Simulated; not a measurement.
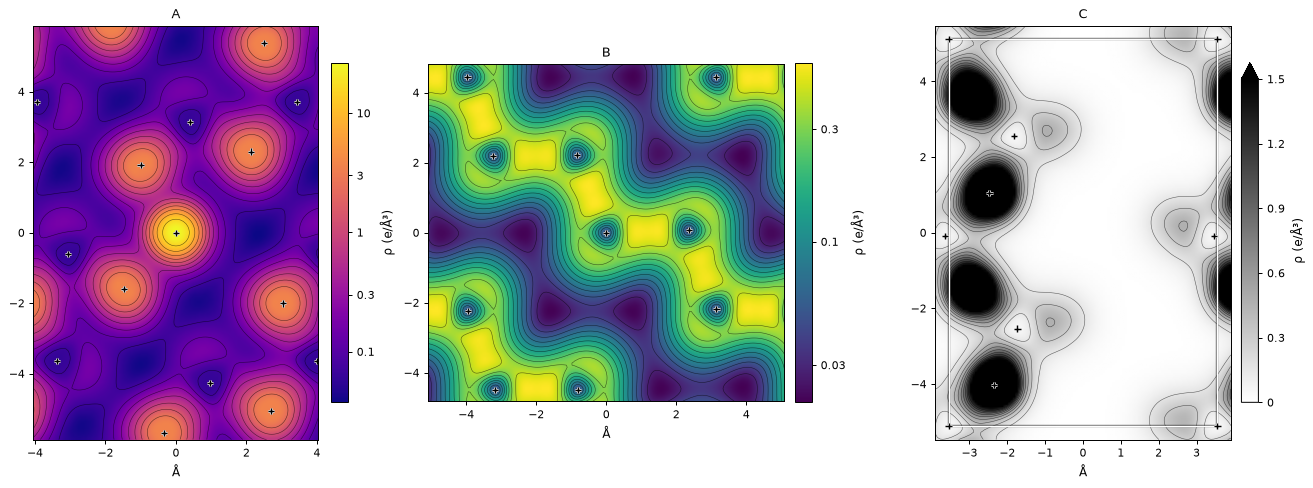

The valence pseudo-density of 3 systems, each on a plane through atoms (crosses mark nuclei in the plane).

Method: DFT PBE, scalar-relativistic, plane waves, PAW.

System 1: Si (cell with a defect), the (010) plane of the calculation cell. The program warned that a starting moment wasn't kept; spin-polarised.

```xyz
31
Lattice="5.4701 -5.4701 5.4701 -5.4701 5.4701 5.4701 -5.4701 -5.4701 -5.4701" Properties=species:S:1:pos:R:3 pbc="T T T"
Si   -4.1053    1.3679    6.8170
Si   -1.3700    1.3651    9.5694
Si   -4.1040   -1.3871   -1.3710
Si   -1.3739   -1.4210    1.3145
Si   -4.1042   -4.1003   -4.0885
Si   -1.3699   -4.1060    4.1003
Si   -4.1040   -6.8245   -1.3646
Si   -1.3650   -6.7873    1.3119
Si   -4.1044    1.3622    1.3825
Si   -4.1046   -1.3530    4.0984
Si   -1.3696    1.3638    4.0993
Si   -1.3642   -1.4235    6.8879
Si   -4.1045   -4.1065    1.3493
Si   -4.1048    4.0814    4.1036
Si   -6.8409   -1.3205    1.4149
Si   -8.1941   -2.7174    0.0185
Si   -5.4668   -2.7257    2.7354
Si   -2.7401   -2.7387    5.4794
Si   -5.4688    5.4539    5.4654
Si   -2.7323   -5.4048   -2.6685
Si   -5.4828    2.6509    2.8106
Si   -2.7401   -8.1966   -0.0033
Si   -5.4827    0.0766    5.3850
Si    2.7288   -5.4874    2.7342
Si   -0.0138   -8.1851    2.7119
Si   -0.0132   -0.0235    5.4907
Si   -2.7286   -2.8144   -0.0769
Si   -2.7417   -5.4712    2.7186
Si    0.0015   -2.7399    2.7194
Si   -5.4671   -0.0003    0.0091
Si   -2.7256   -0.0249    2.7112
```

System 2: Al₁₇CdN₁₈ (cell with a defect), the (011̄) plane of the calculation cell. Spin-polarised.

```
Cd Al N
1.0
     4.69531   -2.71084   -5.01802
    -4.69531   -2.71084   -5.01802
     0.00000    5.42167   -5.01802
Cd Al N
1 17 18
Direct
  0.27627 0.27627 0.94294
  0.94209 0.27832 0.27951
  0.61285 0.94209 0.94499
  0.61285 0.27832 0.60875
  0.27832 0.94209 0.27951
  0.94209 0.61285 0.94499
  0.94608 0.94608 0.61275
  0.61237 0.61237 0.27904
  0.27832 0.61285 0.60875
  0.88269 0.22130 0.88796
  0.55988 0.22243 0.22655
  0.22130 0.88269 0.88796
  0.22130 0.22130 0.54936
  0.88972 0.88972 0.22280
  0.55988 0.55988 0.88909
  0.55613 0.88972 0.55639
  0.22243 0.55988 0.22655
  0.88972 0.55613 0.55639
  0.13162 0.13162 0.79829
  0.82000 0.15166 0.15024
  0.48357 0.82000 0.81833
  0.48357 0.15166 0.48667
  0.15166 0.82000 0.15024
  0.82000 0.48357 0.81833
  0.81796 0.81796 0.48462
  0.48441 0.48441 0.15108
  0.15166 0.48357 0.48667
  0.07391 0.44896 0.11563
  0.76243 0.42888 0.42909
  0.44896 0.07391 0.11563
  0.44896 0.44896 0.74058
  0.09426 0.09426 0.42382
  0.76243 0.76243 0.09555
  0.75715 0.09426 0.76093
  0.42888 0.76243 0.42909
  0.09426 0.75715 0.76093
```

System 3: Si₈O₁₅ (cell with a defect), the (101) plane of the calculation cell. The program warned that a starting moment wasn't kept; spin-polarised, but the moments vanished.

```cif
data_structure
_symmetry_space_group_name_H-M 'P 1'
_symmetry_Int_Tables_number 1
_cell_length_a 7.1083
_cell_length_b 7.1083
_cell_length_c 7.3717
_cell_angle_alpha 90.000
_cell_angle_beta 90.000
_cell_angle_gamma 90.000
_cell_volume 372.47
loop_
_atom_site_label
_atom_site_type_symbol
_atom_site_fract_x
_atom_site_fract_y
_atom_site_fract_z
_atom_site_occupancy
Si1 Si 0.53255 0.01399 0.47616 1
Si2 Si 0.00437 0.00154 0.99240 1
Si3 Si 0.99242 0.50119 0.49952 1
Si4 Si 0.49309 0.48936 0.01615 1
Si5 Si 0.73593 0.21736 0.27421 1
Si6 Si 0.26054 0.25683 0.73421 1
Si7 Si 0.24874 0.75748 0.25084 1
Si8 Si 0.74836 0.74555 0.75797 1
O1 O 0.09649 0.14854 0.84809 1
O2 O 0.07821 0.67171 0.37518 1
O3 O 0.60137 0.65342 0.90228 1
O4 O 0.61972 0.38653 0.17167 1
O5 O 0.16300 0.43349 0.63090 1
O6 O 0.16803 0.93092 0.13013 1
O7 O 0.65910 0.91692 0.63792 1
O8 O 0.83302 0.09078 0.11248 1
O9 O 0.36336 0.13021 0.57867 1
O10 O 0.31644 0.58689 0.11948 1
O11 O 0.81898 0.58192 0.62020 1
O12 O 0.90792 0.32174 0.38646 1
O13 O 0.42003 0.32988 0.87518 1
O14 O 0.42818 0.84199 0.36391 1
O15 O 0.92490 0.82501 0.87518 1
```

**Which map belongs to which system?**

Panel A is system 2, Al₁₇CdN₁₈: the plane holds Cd, Al and N. Al–N (1.87 Å): ρ is about 0.71 e/Å³ halfway. Panel B is system 1, Si: the plane holds Si. Si–Si (2.36 Å): ρ is about 0.56 e/Å³ halfway. Panel C is system 3, Si₈O₁₅: the plane holds Si and O. Si–O (1.64 Å): the density is about 1.2 e/Å³ at the midpoint.

Run times: 3 timed runs behind this (PBE relaxation; inputs of 23 to 36 atoms) took 32 s to 3.1 min of wall time each, on 8 threads of Arm Neoverse V1. Launch command: `dft run input.yaml --threads 8 --pin off --max-ram 16384MiB --backend cpu --events-out ev --progress --plain --runs-dir out`. The hosts were shared with other jobs. The program was a development build.
